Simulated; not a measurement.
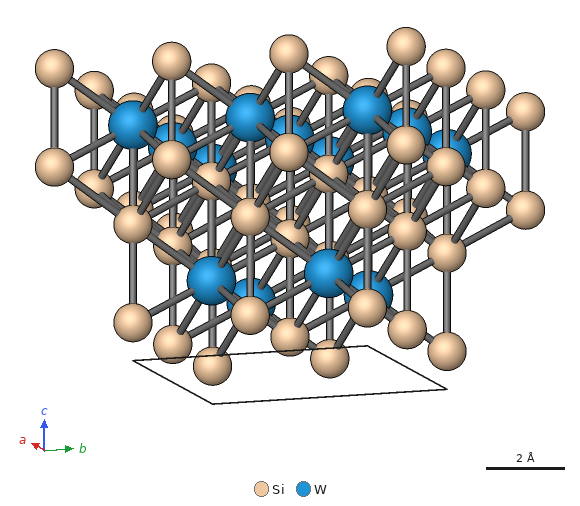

Starting structure of a slab of composition Si₂W (cut from the I4/mmm phase). Style: ball-and-stick. Shown: the 2 × 2 repeat of the cell, outlined in the plane, without the vacuum, from a free direction.

Case: clean slab, lower half held. The slab is the (0 0 1) face of Si2W. 3 atoms are held fixed.

The calculation used DFT PBEsol, scalar-relativistic, plane waves, PAW.

Input
```yaml
crystal:
  lattice:
    - [3.2024995627, 0.0, 0.0]
    - [0.0, 3.2024995627, 0.0]
    - [0.0, 0.0, 23.4948902235]
  atoms:
    - { symbol: Si, position: [0.0, 0.0, 0.3617807923] }
    - { symbol: W, position: [0.5, 0.5, 0.4168358263] }
    - { symbol: Si, position: [0.0, 0.0, 0.4718908603] }
    - { symbol: Si, position: [0.5, 0.5, 0.5281091397] }
    - { symbol: W, position: [0.0, 0.0, 0.5831641737] }
    - { symbol: Si, position: [0.5, 0.5, 0.6382192077] }
basis:
  ecutwfc: 420
kpoints:
  mp_grid: { grid: [9, 9, 1] }
hamiltonian:
  xc: pbesol
scf:
  occupations: { method: gaussian, width: 0.1 }
output:
  forces: true
  eigenvalues: true
  write_density: true
  write_potential: true
  elf: true
  volumetric_format: npy
relax:
  adjacent_minimum: "off"
  f_tol: 0.03
  max_steps: 70
  constraints: [{ sites: [0, 1, 2] }]
efield:
  axis: 3
  dipole_correction: true
  ramp_width: 0.04
```

Run as
```bash
dft run input.yaml --threads 1 --pin off --max-ram 2560MiB --backend cpu --events-out ev --progress --plain --runs-dir out
```

What does the optimiser find from here?

The energy falls by 26.2 meV per cell of the calculation in 3 geometry steps. The largest force component left free by the constraints goes from 0.36 to 0.0041 eV/Å. The atom that moves furthest is Si6 (0.10 Å along the normal (−c)). Largest moves by element: Si 0.10 Å, W 0.07 Å. The cell doesn't change. Some distances before and after: Si3–W5 2.614 → 2.549 Å, W2–Si4 2.614 → 2.557 Å, Si4–Si6 2.587 → 2.543 Å, Si3–Si4 2.622 → 2.593 Å.

Step by step:

```json
{"step": "0", "E − E(0), meV/atom": "0.00", "largest force component, eV/Å": "0.3573"}
{"step": "1", "E − E(0), meV/atom": "-3.92", "largest force component, eV/Å": "0.2525"}
{"step": "2", "E − E(0), meV/atom": "-4.31", "largest force component, eV/Å": "0.0724"}
{"step": "3", "E − E(0), meV/atom": "-4.37", "largest force component, eV/Å": "0.0041"}
```

The end point in the same view:

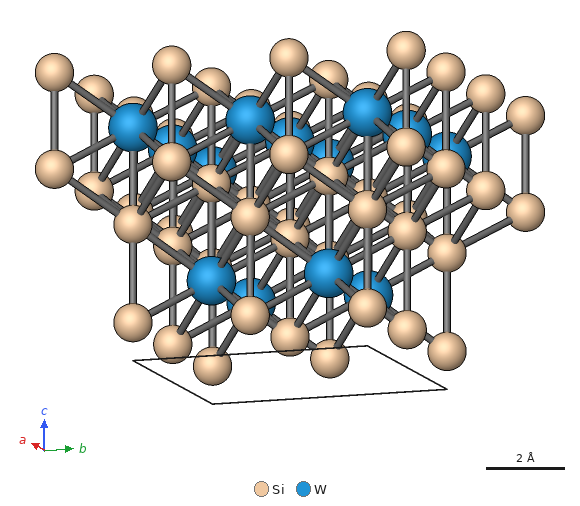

Cost: a run of the PBEsol relaxation behind this (6 atoms in its input) took 24 s (wall time) on one thread of Intel Xeon 6975P-C (Granite Rapids), with a peak memory of 0.5 GiB. The host was shared with other jobs. The program was a development build.
